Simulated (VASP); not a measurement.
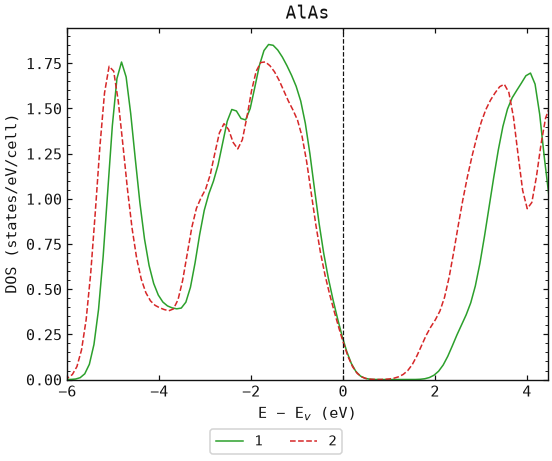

Total densities of states of zincblende AlAs, space group F-43m (No. 216), 2 atoms in the primitive cell (cubic a = 5.682 Å), by two methods on the same cell. The DOS curves are built from the levels of the k mesh with Gaussians 0.55 eV wide, which also blur the band edges; ripples of that width can come from the mesh. Each is counted from its own valence-band top.

**Which curve is which? The methods: PBE, TB-mBJ.**

1 is TB-mBJ; 2 is PBE. TB-mBJ gives a gap of 2.18 eV and PBE gives a gap of 1.45 eV.

Settings. TB-mBJ: VASP PAW PBE potentials, release 64 (Al, As), no spin polarisation, no spin-orbit coupling, 8×8×8 k mesh, 520 eV cutoff, Gaussian smearing of 0.03 eV (VASP 6.6.1). PBE: VASP PAW PBE potentials, release 64 (Al, As), no spin polarisation, no spin-orbit coupling, 8×8×8 k mesh, 520 eV cutoff, Gaussian smearing of 0.03 eV (VASP 6.6.1).

Gaps are the smallest over all k points computed. Spin-orbit coupling is left out, which matters for As. The cell was derived from a database entry in an earlier step, so it needn't be the measured one. LDA, GGA and most meta-GGA functionals understate gaps. TB-mBJ: the PAW data sets were made with another functional. TB-mBJ: this is a model potential built to give gaps, with no total energy.

Wall-clock times with 2 atoms in the input: PBE band structure, 49 s; TB-mBJ band structure, 84 s. They ran on one MPI rank of AMD EPYC 9R45 (Zen 5). Launch command: `mpirun -np 1 vasp_std > vasp.out`. Each time covers all that its run computed. The hosts were shared with other jobs.
